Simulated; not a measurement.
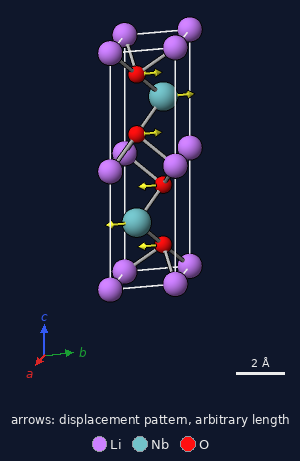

The lowest optical mode of solid LiNbO2, space group P6₃/mmc (No. 194), at the zone centre. Displacements are drawn as yellow arrows; their common scale and sign are arbitrary. A ball-and-stick model of the cell of the calculation, seen slightly off an axis. Only the shorter bonds are drawn.

All numbers below come from DFT r2SCAN, scalar-relativistic, plane waves, PAW.

Input
```yaml
crystal:
  lattice:
    - [2.9033506418, 0.0, 0.0]
    - [-1.4516753209, 2.5143754119, 0.0]
    - [0.0, 0.0, 10.4353057136]
  atoms:
    - { symbol: Li, position: [0.0, 0.0, 0.0] }
    - { symbol: Li, position: [0.0, 0.0, 0.5] }
    - { symbol: Nb, position: [0.3333333333, 0.6666666667, 0.75] }
    - { symbol: Nb, position: [0.6666666667, 0.3333333333, 0.25] }
    - { symbol: O, position: [0.3333333333, 0.6666666667, 0.1231766292] }
    - { symbol: O, position: [0.6666666667, 0.3333333333, 0.6231766292] }
    - { symbol: O, position: [0.3333333333, 0.6666666667, 0.3768233708] }
    - { symbol: O, position: [0.6666666667, 0.3333333333, 0.8768233708] }
basis:
  ecutwfc: 500
kpoints:
  mp_grid: { grid: [12, 12, 4] }
hamiltonian:
  xc: r2scan
scf:
  occupations: { method: gaussian, width: 0.05 }
output:
  eigenvalues: true
phonons:
  method: fd
  supercell: [1, 1, 1]
  amplitude: 0.02
  eigenvectors: true
  dielectric: false
```

Command:
```bash
dft run input.yaml --threads 2 --pin off --max-ram 5120MiB --backend cpu --events-out ev --progress --plain --runs-dir out
```

Frequencies are those without the non-analytic (LO–TO) term.

### Is this crystal at a minimum with respect to the drawn distortion?

Yes: this softest mode has a real frequency, and so have all others here. That speaks for this wave vector alone: the rest of the zone isn't judged here. This is the E₂g mode (doubly degenerate; one member of the set is drawn) at 71 cm⁻¹, the lowest optical level, Raman-active by symmetry. The Li atoms stay at rest; atoms of one kind move against one another, with no net shift of any sublattice; the kinetic energy is shared as Nb 77 %, O 23 %.

A run of the r2SCAN phonon calculation behind this took 6.7 min (wall time) on 2 threads of Intel Xeon Platinum 8259CL (Skylake/Cascade Lake), with a peak memory of 3.4 GiB. The host was shared with other jobs. The program was a development build.
